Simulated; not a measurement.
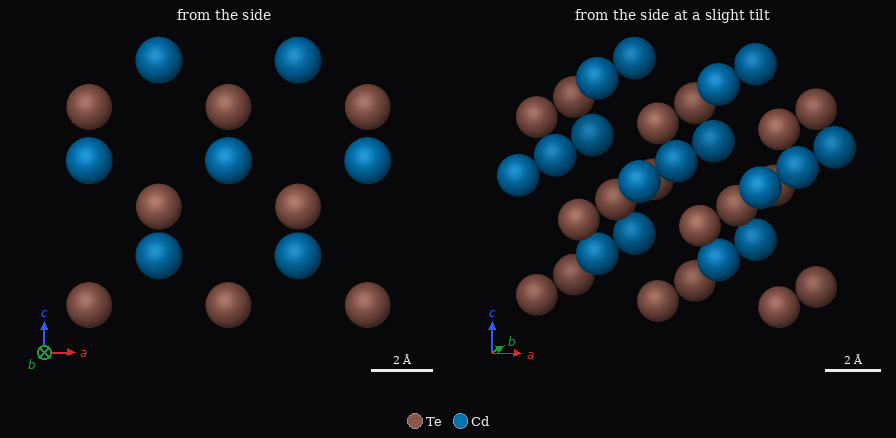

A spheres-only picture of a periodic slab, seen from the side and from the side at a slight tilt. The surface normal points up in side views; the vacuum is left out. 2×2 cells are drawn in the plane, with atoms at the edges repeated.

The cell holds 3 Cd, 3 Te. The slab was cut from bulk CdTe (F-43m).

**Which species face the vacuum on either side?**

The top face ends in Cd, the bottom face in Te. The faces differ, so the slab can carry a dipole.

**Read the thickness off the scale bar.**

About 8 Å from the lowest to the highest atom.

**How are the atomic planes stacked?**

Six planes: Cd / Te / Cd / Te / Cd / Te.

**What facet is shown?**

(1 0 0).

Origin of the cell: a structure based on an entry of the Crystallography Open Database, from which, or from its relaxed cell, a slab was cut. The atoms were relaxed in a fixed cell with DFT r2SCAN, scalar-relativistic, plane waves, PAW, but for three held in place.

Some atoms or directions were held in place while the rest relaxed, and force components of up to 0.8 eV/Å remain.

Time and hardware: a run of the r2SCAN relaxation behind this (6 atoms in its input) took 2.8 min (wall time) on 4 threads of Arm Neoverse V1, with a peak memory of 2.4 GiB. Launch command: `dft run input.yaml --threads 4 --pin off --max-ram 10240MiB --backend cpu --events-out ev --progress --plain --runs-dir out`. The host was shared, and the program was a development build.
